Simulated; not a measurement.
# Run report: ZrO2, single-point calculation

- system: ZrO2 (6 atoms in the cell)
- method: DFT, PBE, plane waves, PAW, PAW set soft_1, no spin polarisation

The structure derives from an entry of the Crystallography Open Database. Some settings of this run were made unusual or wrong on purpose.

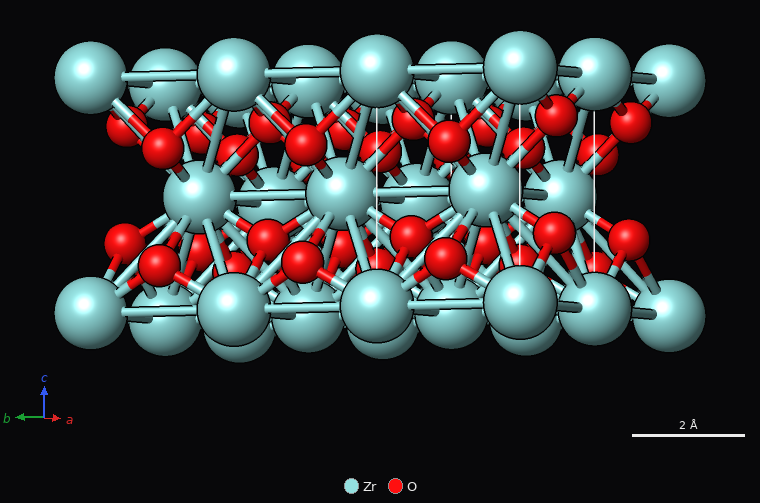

Figure 1. The input geometry (ball-and-stick view of the cell of the calculation, repeated 2 × 3 × 1, seen at an oblique angle).

**Input**
```yaml
crystal:
  lattice:
    - [2.89665011, 0.0, 0.0]
    - [0.0, 2.89665011, 0.0]
    - [0.0, 0.0, 4.22742494]
  atoms:
    - { symbol: Zr, position: [0.0058076479, -0.0003186187, 0.0] }
    - { symbol: Zr, position: [0.5058076479, 0.5003186187, 0.5] }
    - { symbol: O, position: [-0.0344121645, 0.4997387988, 0.1925174606] }
    - { symbol: O, position: [0.0012981533, 0.4948077954, 0.6925174606] }
    - { symbol: O, position: [0.4655878355, 0.0002612012, 0.3074825394] }
    - { symbol: O, position: [0.5012981533, 0.0051922046, 0.8074825394] }
basis:
  ecutwfc: 520.0
kpoints:
  mp_grid: { grid: [6, 6, 4] }
hamiltonian:
  xc: pbe
  pseudopotentials: { kind: paw, paw: { folder: soft_1 } }
scf:
  occupations: { method: gaussian, width: 0.05 }
  max_iter: 80
output:
  forces: true
  eigenvalues: true
  stress: true
```

Machine: 2 threads of Arm Neoverse N1, 98 GiB of memory available, shared host.

Launch command:
```bash
dft run input.yaml --threads 2 --pin off --max-ram 4096MiB --backend cpu --events-out ev --progress --plain --runs-dir out
```

**The program's output**
```
Engine: dft, aarch64-unknown-linux-gnu
Pseudopotentials: kind: paw
Pseudopotential: Zr, paw, valence charge 12, recommended cutoff 420 eV (normal), [file]
Pseudopotential: O, paw, valence charge 6, recommended cutoff 420 eV (normal), [file]
Functional definition: PBE
  parameter kappa = 0.804
  parameter beta = 0.06672455060314922
  exchange = pbe_x(kappa = kappa, mu = beta*pi^2/3)
  correlation = pbe_c(beta = beta)
Crystal: 6 atoms, lattice volume = 35.471 Å³
Basis set: ecut = 520 eV, 959 PW (Γ), exchange–correlation on 48×48×64 points (8 copies of the dense FFT grid, shifted against one another)
Bands: 30, of which v1, the nominal top of the filled ones, is band 24 counted from 1 (23 counted from 0)
Symmetry: 2 space group operations
Space group: P21 (ITA 4), of the structure as read, at distance tolerance 3.3e-5 Å
k-points: 56 of 144 (time reversal used)
Non-local potential: Zr, projectors of the file, l = 0: 3, l = 1: 2, l = 2: 2, l = 3: 1
Non-local potential: O, projectors of the file, l = 0: 2, l = 1: 2, l = 2: 1
PAW form: soft (Blöchl's): semilocal exchange-correlation on the pseudo side does not see the compensation charge
PAW one-centre angular grid: Zr, 590 points (default); XC on 64 Gauss nodes
PAW one-centre angular grid: O, 110 points (default); XC on 64 Gauss nodes
Initial density: superposition of atomic densities (chi_scale 0.1, normalization cell, long waves kept (reshape's long-wave potential 0.00 eV rms))
Initial wavefunctions: pseudopotential atomic-orbital guess
Functional: x = pbe(κ = 0.804, μ = 0.2195149727645171), c = pbe(β = 0.06672455060314922)
SCF iter   1: F=—  HF=-10616.057035 eV  |F-HF|=—  |Δ(HF+E_count)|=         —  Δρ=2.20e-1  dr2=1.09e1  ethr=3.10e-3  ⟨swp⟩=6.2  Hψ=7771  notcnv=0
preconditioner: auto → none  [insulator: Δε(μ)=5.764 eV  Ē_g=22.423 eV  σ=0.050 eV  W_gap=1.00  n_scr=14 (ndim 8)  ℏωp=41.4 eV  f_vac=0.000  D(μ)=0.00/eV (n_scr^D=0)  ε∞_Penn≈4.4]
SCF iter   2: F=—  HF=-10612.790873 eV  |F-HF|=—  |Δ(HF+E_count)|=    3.27e0  Δρ=6.17e-2  dr2=7.82e-1  ethr=3.10e-3  ⟨swp⟩=3.8  Hψ=5007  notcnv=0  defer=107
SCF iter   3: F=—  HF=-10612.661706 eV  |F-HF|=—  |Δ(HF+E_count)|=   1.29e-1  Δρ=2.34e-2  dr2=1.11e-1  ethr=1.63e-3  ⟨swp⟩=3.0  Hψ=3090  notcnv=0  defer=106
SCF iter   4: F=—  HF=-10612.684630 eV  |F-HF|=—  |Δ(HF+E_count)|=   2.29e-2  Δρ=6.29e-3  dr2=3.45e-3  ethr=2.31e-4  ⟨swp⟩=2.6  Hψ=3029  notcnv=0  defer=100
SCF iter   5: F=—  HF=-10612.689127 eV  |F-HF|=—  |Δ(HF+E_count)|=   4.50e-3  Δρ=4.18e-4  dr2=3.19e-5  ethr=7.19e-6  ⟨swp⟩=2.8  Hψ=3286  notcnv=0  defer=44
automatic band count: iteration 5 solves 29 bands in place of 30: the levels show a gap, and the empty bands left out lie too high to hold charge; the band table lists the bands solved (type scf.n_extra_bands for more)
SCF iter   6: F=—  HF=-10612.689056 eV  |F-HF|=—  |Δ(HF+E_count)|=   7.09e-5  Δρ=3.59e-4  dr2=5.27e-5  ethr=6.65e-8  ⟨swp⟩=2.6  Hψ=3325  notcnv=0  defer=44
SCF iter   7: F=—  HF=-10612.689043 eV  |F-HF|=—  |Δ(HF+E_count)|=   1.31e-5  Δρ=4.75e-5  dr2=7.96e-7  ethr=6.65e-8  ⟨swp⟩=2.0  Hψ=2525  notcnv=0  defer=44
SCF iter   8: F=-10612.689043 eV  HF=-10612.689043 eV  |F-HF|=1.68e-8  |Δ(HF+E_count)|=   8.94e-8  Δρ=8.95e-6  dr2=2.66e-8  ethr=2.08e-10  ⟨swp⟩=10.6  Hψ=8717  notcnv=0
SCF 1 converged in 8 iterations: F = -10612.689043 eV  dr2 = 2.66e-8
  greatest PAW one-centre occupation: 1.004 electrons in one spin orbital (limit 2), on the Zr atom at site 1 (counted from 0), in its partial waves of l = 0
```

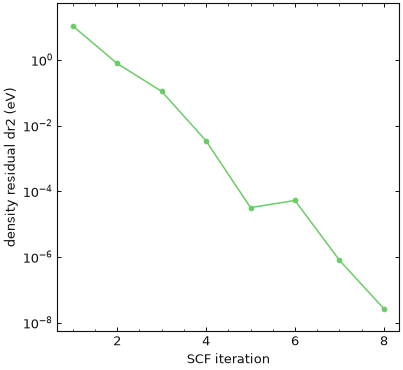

Figure 2. Convergence of the self-consistent field: density residual dr2 against the SCF iteration. The residual falls almost steadily, with no more than small rises.

```
SCF converged after 8 iterations
Free energy (F): -10612.689043 eV
Harris-Foulkes:  -10612.689043 eV  (|F-HF|=1.68e-8)
Internal energy: -10612.689043 eV  (E = F + TS)
E sigma→0 (E₀):  -10612.689043 eV
Fermi energy:    28.244088 eV
--- Per-component energies (eV) ---
  E_band       = 480.478129
  E_kinetic    = 1488.308653
  E_local      = -1281.537099  (includes V_loc(G=0)·N_el)
  E_nonlocal   = 387.582595
  E_hartree    = 535.000149
  E_xc         = -637.050476
  E_vxc        = -786.871361  (∫ρ·V_xc dr)
  E_paw        = -6606.130093  (= ΣΔE_a)
  E_vpaw       = -397.005069  (= ΣTr[D̂ρ^β])
  E_aug_tail   = 0.000918  (compensation charges beyond the density's cutoff)
  E_ewald      = -4498.863691
  E_smearing   = -0.000000  (= −TS)
  E_closure    = -0.000000  (closes the sum)
  Σ components = -10612.689043   (vs F -10612.689043, Δ=0.00e0)
--- Forces (eV/Å), atoms counted from 1 ---
  atom   1  Zr    -1.24458977    -0.41587293    -0.29161672
  atom   2  Zr    -1.24458977     0.41587293     0.29161672
  atom   3  O      0.80085290    -0.04094645     6.85253363
  atom   4  O      0.44372590     0.56808341     7.78894439
  atom   5  O      0.80085290     0.04094645    -6.85253363
  atom   6  O      0.44372590    -0.56808341    -7.78894439
  max |Σ_I F_I| component: 2.19e-5 eV/Å
--- Stress (GPa, compression-positive) ---
      611.267740       0.000000      -0.000000
        0.000000     599.587670      -7.134400
       -0.000000      -7.134399     534.274417
  P = ⅓ Tr σ = 581.7099 GPa (5817.099 kbar)
--- Band table (eV; the first three rows and the last of 56) ---
  k-point 0: bands = ["-21.3865", "-20.2570", "-4.2422", "-0.3727", "-0.2461", "1.2567", "1.2721", "1.3580", "5.4175", "5.5723", "8.4125", "12.1872", "15.5610", "15.6325", "15.6807", "16.2459", "21.8656", "22.9678", "23.1240", "23.1261", "23.3124", "23.4554", "23.5012", "24.2809", "30.3550", "32.3982", "33.5078", "33.6449", "36.2286"]
  k-point 1: bands = ["-21.2367", "-20.4404", "-3.6726", "-0.2276", "-0.0550", "-0.0043", "0.9977", "1.0916", "5.4817", "7.3266", "7.6657", "11.6286", "15.9504", "16.1533", "16.7216", "17.1716", "20.1588", "20.6425", "21.2406", "22.8310", "23.5963", "23.6170", "25.0522", "25.2848", "30.7451", "32.8635", "33.0852", "34.2087", "36.4076"]
  k-point 2: bands = ["-20.8561", "-20.8545", "-2.1431", "-2.1285", "0.2991", "0.3700", "0.4706", "0.6099", "6.3443", "6.4339", "9.7708", "9.8183", "16.8115", "17.1223", "18.1669", "18.6183", "19.0270", "19.0594", "19.8904", "20.0889", "23.7450", "23.7596", "25.8163", "26.1332", "31.5434", "31.8783", "34.3003", "34.4101", "37.7037"]
  k-point 55: bands = ["-20.1188", "-20.1188", "-3.3912", "-3.3912", "-3.3243", "-3.3243", "-0.1416", "-0.1416", "10.1526", "10.1526", "10.2141", "10.2141", "17.2883", "17.2883", "18.5103", "18.5103", "22.2450", "22.2450", "22.8955", "22.8955", "23.0903", "23.0903", "24.4698", "24.4698", "33.5869", "33.5869", "34.6268", "34.6268", "37.5344"]
```

**What the run reported**

- outcome: converged
- space group (tolerance 0.01 Å): P2₁ (4)
- electrons treated: 48
- free energy: −10612.6890 eV
- Fermi energy: 28.244 eV
- gap on the k-point mesh: 4.22 eV
- pressure: 581.71 GPa
- largest force (length of the vector): 7.822 eV/Å
- wall time: 7.5 s (CPU time 15 s)
- peak memory: 0.31 GiB

The input was spoiled on purpose: a lattice far too small (`crystal.lattice`). The atoms are squeezed together and the pressure is enormous. The run converged all the same; its numbers are those of the faulty input and shouldn't be used.
